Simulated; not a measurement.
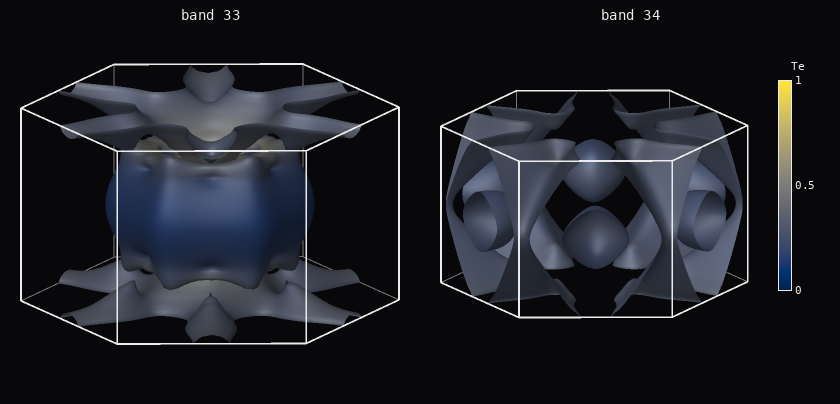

Fermi surface of TeRh in space group P6_3/mmc, coloured by the weight of the states on Te (Voronoi cells).

Method: DFT PBE, scalar-relativistic, plane waves, PAW; levels and slopes on a dense k mesh at the converged density. No spin polarisation. k mesh for the levels: 30×30×18. The geometry was not relaxed (residual pressure 6 GPa).

> How much Te character do the sheets have, and what else?

Band 33: Rh (68 %) and Te (32 %). Band 34: Rh (71 %) and Te (29 %).

Spin-orbit coupling is left out; with Te and Rh it can split, shift or remove sheets. A band edge lies within 0.03 eV of the Fermi level, so pockets and density of states there aren't settled.

Cost: the run behind this (4 atoms in its input) needed 1.8 min (wall time) on one thread of Arm Neoverse V2, with a peak memory of 1.3 GiB. The host was shared, so the time is rough. The program was a development build.
